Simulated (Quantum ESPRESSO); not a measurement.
**AlCu: geometry relaxation (part 2 of 2)**

AlCu (Pm-3m, 2 atoms in the cell); Kohn-Sham DFT of a periodic cell, PBEsol, GBRV 1.5 PBEsol, no spin polarisation (Quantum ESPRESSO 7.5); cutoff 761.92 eV, 9×9×9 k-mesh, fermi-dirac of 0.05 eV. The structure derives from a Materials Project entry.

Geometry of the input (Å; fractional positions):
```
2.9975  0.0000  0.0000
0.0000  2.9975  0.0000
0.0000  0.0000  2.9975
Cu 0.5000  0.5000  0.5000
Al 0.0000  0.0000  0.0000
```

**What the program printed, continued**
```
          k = 0.0000 0.0000 0.2222 (  1289 PWs)   bands (ev):

  -101.0145 -58.5477 -58.5441 -58.5441   1.9201   7.6928   7.8645   8.5981
     8.5981   8.8159  12.0399  17.3814  17.3814  19.2696  21.4810  26.2705
    26.2705  26.2790

          k = 0.0000 0.0000 0.3333 (  1310 PWs)   bands (ev):

  -101.0144 -58.5503 -58.5439 -58.5439   2.9325   7.1797   7.9543   8.4517
     8.4517   8.8334  10.2415  18.5123  18.5123  19.5645  22.4195  23.8949
    23.8949  26.9874

          k = 0.0000 0.0000 0.4444 (  1266 PWs)   bands (ev):

  -101.0143 -58.5521 -58.5438 -58.5438   4.2891   5.8555   8.0141   8.3617
     8.3617   8.8451   9.5727  19.8137  19.9780  19.9780  21.8196  21.8196
    23.5913  25.1824

          k = 0.0000 0.1111 0.1111 (  1297 PWs)   bands (ev):

  -101.0146 -58.5452 -58.5452 -58.5442   1.5071   7.7913   7.8010   8.6719
     8.7315   8.7564  14.5112  14.9960  16.9045  19.7760  21.5394  23.9947
    26.8685  28.7917

          k = 0.0000 0.1111 0.2222 (  1292 PWs)   bands (ev):

  -101.0145 -58.5476 -58.5450 -58.5441   2.1240   7.7401   7.8794   8.5266
     8.6058   8.7645  12.2194  15.4307  17.6220  20.1231  22.9073  24.3358
    26.4044  26.4775

          k = 0.0000 0.1111 0.3333 (  1283 PWs)   bands (ev):

  -101.0143 -58.5503 -58.5448 -58.5439   3.1284   7.2561   7.9778   8.4177
     8.4630   8.7841  10.3583  16.4159  18.7416  20.2737  22.3206  23.8889
    24.0572  26.9827

          k = 0.0000 0.1111 0.4444 (  1270 PWs)   bands (ev):

  -101.0142 -58.5520 -58.5447 -58.5437   4.4680   6.0002   8.0491   8.3663
     8.3747   8.7971   9.5878  17.6805  19.3328  20.2019  21.7848  21.9927
    24.8088  25.7521

          k = 0.0000 0.2222 0.2222 (  1283 PWs)   bands (ev):

  -101.0143 -58.5474 -58.5474 -58.5439   2.7278   7.7893   7.9141   8.3882
     8.6060   8.6596  12.3288  13.3799  18.3150  20.2711  22.1445  25.6095
    26.4330  27.3008

          k = 0.0000 0.2222 0.3333 (  1290 PWs)   bands (ev):

  -101.0142 -58.5501 -58.5472 -58.5437   3.7036   7.4122   8.0419   8.3612
     8.4912   8.6639  10.6657  13.9594  18.7945  19.3974  21.9213  24.5165
    26.3802  27.6151

          k = 0.0000 0.2222 0.4444 (  1284 PWs)   bands (ev):

  -101.0141 -58.5518 -58.5470 -58.5436   4.9732   6.4051   8.1461   8.4018
     8.4079   8.6795   9.6324  15.2301  16.8875  20.8063  22.4831  22.5449
    25.4323  28.0307

          k = 0.0000 0.3333 0.3333 (  1276 PWs)   bands (ev):

  -101.0141 -58.5499 -58.5498 -58.5435   4.6085   7.3978   8.1768   8.3684
     8.5098   8.5480  10.6549  12.5149  16.5886  20.4020  22.6128  24.8181
    26.1622  26.6007

          k = 0.0000 0.3333 0.4444 (  1283 PWs)   bands (ev):

  -101.0140 -58.5516 -58.5497 -58.5434   5.6664   6.9754   8.3091   8.4459
     8.5073   8.5521   9.6820  13.1515  14.6593  21.6160  23.4852  23.5353
    25.6847  26.6313

          k = 0.0000 0.4444 0.4444 (  1288 PWs)   bands (ev):

  -101.0139 -58.5514 -58.5514 -58.5432   6.1913   7.5056   8.4687   8.4744
     8.6419   8.6456   9.4816  12.0790  13.0248  22.3602  24.6902  24.7070
    25.5629  25.7426

          k = 0.1111 0.1111 0.1111 (  1295 PWs)   bands (ev):

  -101.0145 -58.5452 -58.5451 -58.5451   1.7136   7.8209   7.8209   8.6577
     8.6923   8.6923  14.7332  14.7332  15.5084  21.6260  21.6260  24.5026
    26.9461  27.1646

          k = 0.1111 0.1111 0.2222 (  1287 PWs)   bands (ev):

  -101.0144 -58.5475 -58.5450 -58.5450   2.3264   7.7873   7.8984   8.5354
     8.5379   8.7060  12.4074  15.3657  15.9698  21.7543  23.3688  24.5425
    24.6218  26.5414

          k = 0.1111 0.1111 0.3333 (  1284 PWs)   bands (ev):

  -101.0143 -58.5502 -58.5448 -58.5448   3.3222   7.3326   7.9960   8.3687
     8.4925   8.7292  10.4916  16.3387  16.9816  21.0453  22.1438  23.5250
    24.6291  27.6679

          k = 0.1111 0.1111 0.4444 (  1284 PWs)   bands (ev):

  -101.0142 -58.5519 -58.5447 -58.5446   4.6427   6.1431   8.0816   8.2436
     8.5245   8.7445   9.6138  17.5316  18.3606  19.4977  20.1019  23.7793
    25.7241  27.2672

          k = 0.1111 0.2222 0.2222 (  1289 PWs)   bands (ev):

  -101.0143 -58.5473 -58.5473 -58.5448   2.9254   7.8509   7.9249   8.4052
     8.5411   8.5939  12.5692  13.5077  16.3399  21.2813  23.5192  24.4617
    24.8371  26.1086

          k = 0.1111 0.2222 0.3333 (  1289 PWs)   bands (ev):

  -101.0142 -58.5500 -58.5471 -58.5446   3.8903   7.4924   8.0219   8.3254
     8.5306   8.6082  10.8492  14.1246  17.2943  19.1346  22.3504  24.2264
    25.4248  27.3314

          k = 0.1111 0.2222 0.4444 (  1287 PWs)   bands (ev):

  -101.0141 -58.5517 -58.5470 -58.5445   5.1326   6.5414   8.0990   8.2266
     8.6238   8.7023   9.6963  15.4042  17.0710  18.6737  20.4177  24.8467
    26.2730  27.5769

          k = 0.1111 0.3333 0.3333 (  1286 PWs)   bands (ev):

  -101.0140 -58.5498 -58.5497 -58.5444   4.7781   7.4886   8.0446   8.3222
     8.5693   8.5972  10.9243  12.6216  16.7735  18.2943  23.2357  23.2391
    24.9336  28.9891

          k = 0.1111 0.3333 0.4444 (  1280 PWs)   bands (ev):

  -101.0139 -58.5515 -58.5496 -58.5443   5.7954   7.0958   8.0591   8.2800
     8.6121   8.8946   9.8422  13.2997  14.8299  19.4938  21.3816  24.0578
    25.9274  27.3222

          k = 0.1111 0.4444 0.4444 (  1287 PWs)   bands (ev):

  -101.0138 -58.5513 -58.5513 -58.5441   6.2907   7.6053   8.0518   8.1646
     8.9547   9.1204   9.7773  12.1708  13.1382  20.5522  22.4785  22.5170
    25.1974  27.3997

          k = 0.2222 0.2222 0.2222 (  1283 PWs)   bands (ev):

  -101.0142 -58.5472 -58.5471 -58.5471   3.5072   7.9401   7.9401   8.4149
     8.4606   8.4606  13.2448  13.2448  14.5476  21.8189  21.8189  22.5360
    26.4631  26.4631

          k = 0.2222 0.2222 0.3333 (  1275 PWs)   bands (ev):

  -101.0140 -58.5498 -58.5469 -58.5469   4.4323   7.6609   7.9244   8.3684
     8.4707   8.6094  11.3440  14.2843  15.1497  19.4375  19.9973  22.9416
    27.1255  27.7145

          k = 0.2222 0.2222 0.4444 (  1286 PWs)   bands (ev):

  -101.0140 -58.5515 -58.5468 -58.5468   5.5704   6.9082   7.8905   8.3428
     8.5121   8.9970   9.9099  15.6434  16.3631  17.4083  18.0267  23.8081
    26.7722  27.7825

          k = 0.2222 0.3333 0.3333 (  1285 PWs)   bands (ev):

  -101.0139 -58.5496 -58.5496 -58.5467   5.2583   7.6533   7.8109   8.3578
     8.6604   8.6734  11.6561  12.9185  15.7081  17.3345  20.4601  20.8263
    26.0589  28.5903

          k = 0.2222 0.3333 0.4444 (  1287 PWs)   bands (ev):

  -101.0138 -58.5513 -58.5494 -58.5466   6.1382   7.3380   7.7353   8.3523
     8.6997   9.2621  10.3356  13.7386  15.3271  16.9282  18.6948  21.6719
    24.3918  29.4002

          k = 0.2222 0.4444 0.4444 (  1290 PWs)   bands (ev):

  -101.0137 -58.5511 -58.5511 -58.5464   6.5537   7.5652   7.6563   8.3032
     9.0672   9.7897  10.6196  12.4584  13.5043  18.0779  19.7442  19.9513
    22.4769  30.4522

          k = 0.3333 0.3333 0.3333 (  1277 PWs)   bands (ev):

  -101.0138 -58.5494 -58.5493 -58.5493   5.9402   7.6158   7.6158   8.7048
     8.7048   8.8595  12.7489  12.7489  14.2020  18.0393  18.0393  18.7801
    23.7755  31.6683

          k = 0.3333 0.3333 0.4444 (  1287 PWs)   bands (ev):

  -101.0137 -58.5511 -58.5492 -58.5492   6.5628   7.4176   7.5095   8.7284
     8.8072   9.7058  11.1210  14.1445  14.8811  15.9861  16.6710  19.4440
    21.9126  32.3161

          k = 0.3333 0.4444 0.4444 (  1304 PWs)   bands (ev):

  -101.0136 -58.5509 -58.5509 -58.5491   6.8760   7.3746   7.3906   8.7877
     9.1004  10.6473  11.7826  12.9512  14.1239  15.9291  17.3363  17.7423
    19.9417  33.6669

          k = 0.4444 0.4444 0.4444 (  1304 PWs)   bands (ev):

  -101.0135 -58.5508 -58.5508 -58.5508   7.1071   7.2581   7.2581   9.1130
     9.1130  11.8248  13.1275  13.1275  14.1818  15.3723  15.3723  16.1882
    18.0128  36.2993

     the Fermi energy is    12.5414 ev

!    total energy              =    -410.19820120 Ry
     estimated scf accuracy    <          7.4E-11 Ry
     smearing contrib. (-TS)   =      -0.00053956 Ry
     internal energy E=F+TS    =    -410.19766164 Ry

     The total energy is F=E-TS. E is the sum of the following terms:
     one-electron contribution =    -352.07489339 Ry
     hartree contribution      =     186.00801682 Ry
     xc contribution           =     -42.66082350 Ry
     ewald contribution        =    -201.46996157 Ry

     convergence has been achieved in  17 iterations

     Forces acting on atoms (cartesian axes, Ry/au):

     atom    1 type  1   force =     0.00000000    0.00000000    0.00000000
     atom    2 type  2   force =     0.00000000    0.00000000    0.00000000

     Total force =     0.000000     Total SCF correction =     0.000000

     Computing stress (Cartesian axis) and pressure

          total   stress  (Ry/bohr**3)                   (kbar)     P=      -47.29
  -0.00032150   0.00000000   0.00000000          -47.29        0.00        0.00
   0.00000000  -0.00032150   0.00000000            0.00      -47.29        0.00
   0.00000000   0.00000000  -0.00032150            0.00        0.00      -47.29

     BFGS Geometry Optimization
     Energy error            =      0.0E+00 Ry
     Gradient error          =      0.0E+00 Ry/Bohr

     bfgs converged in   1 scf cycles and   0 bfgs steps
     (criteria: energy <  1.0E-05 Ry, force <  4.0E-04 Ry/Bohr)

     End of BFGS Geometry Optimization

     Final energy             =    -410.1982012011 Ry
Begin final coordinates

ATOMIC_POSITIONS (alat)
Cu               0.5000000000        0.5000000000        0.5000000000
Al               0.0000000000        0.0000000000        0.0000000000
End final coordinates

=------------------------------------------------------------------------------=
   JOB DONE.
=------------------------------------------------------------------------------=
```

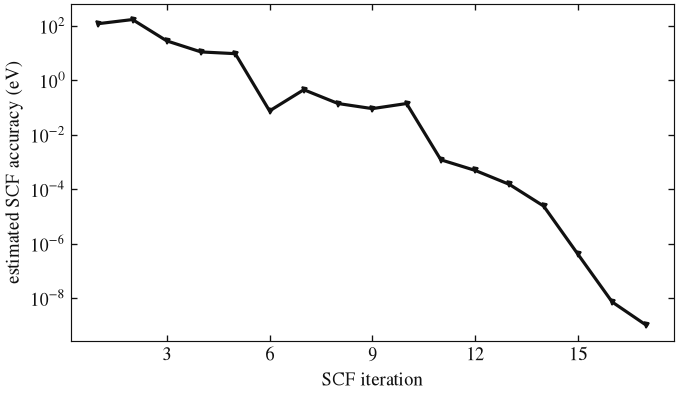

**Figure 1.** Convergence of the self-consistent field: estimated SCF accuracy against the iteration. The field takes 17 iterations in all.

**Results in brief**

| quantity | value |
| --- | --- |
| outcome | converged |
| space group (tolerance 0.01 Å) | Pm-3m (221) |
| electrons treated | 22 |
| free energy | −5581.0308 eV |
| Fermi energy | 12.541 eV |
| gap on the k-point mesh | none (metallic) |
| pressure | −4.73 GPa |
| final volume | 26.93 Å³ |
| largest force (length of the vector) | under 0.001 eV/Å |
| hardware | 2 threads of Intel Xeon @ 2.50GHz (Skylake/Cascade Lake), 189 GiB of memory available, shared host |
| wall time | 25 s (CPU time 49 s) |
| peak memory | 0.24 GiB |
